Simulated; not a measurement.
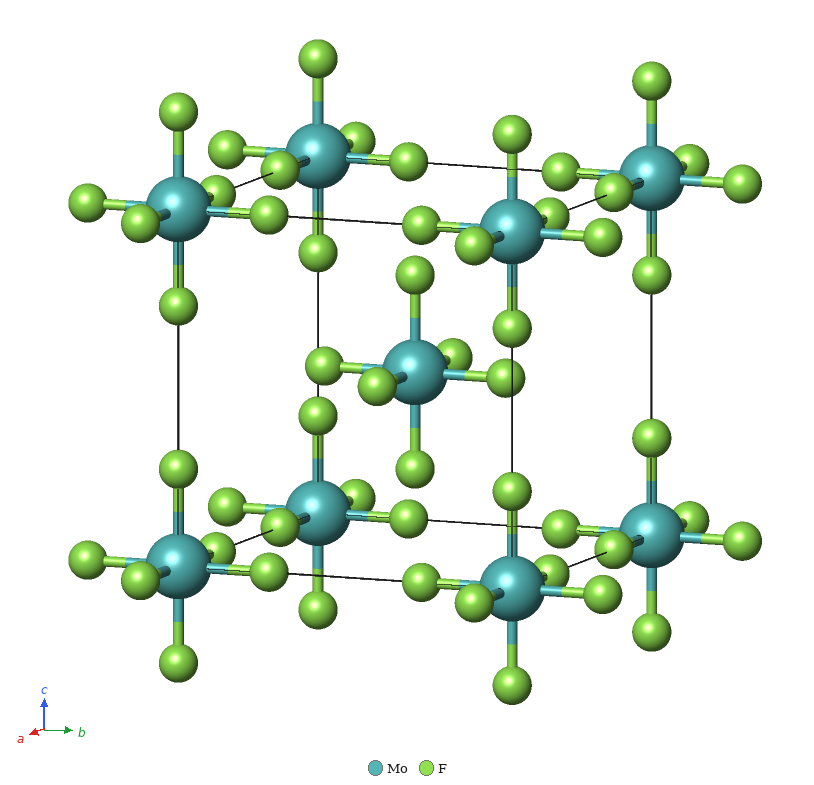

Ball-and-stick drawing of the structure, looking slightly off an axis. Lines trace the edges of the conventional unit cell. Finite groups of bonded atoms are drawn whole.

Question: What composition does the cell have?

Answer: MoF6. The cell holds 2 Mo, 12 F, counting shared atoms by their share.

Question: Lattice type?

Answer: Body-centred cubic.

Question: What is the coordination of F?

Answer: Each F has one Mo.

Question: Describe the coordination of Mo.

Answer: Six F in an octahedral arrangement.

Question: Describe the bonded network.

Answer: The bonds build separate MoF6 groups.

The cell started as a structure listed in the Materials Project. It was relaxed with DFT PBE, scalar-relativistic, plane waves, PAW.

Timing: the PBE cell relaxation behind this (7 atoms in its input) took 35 s of wall time on one thread of Intel Xeon 6975P-C (Granite Rapids), with a peak memory of 0.44 GiB. The host was shared, so the time is rough. The program was a development build.
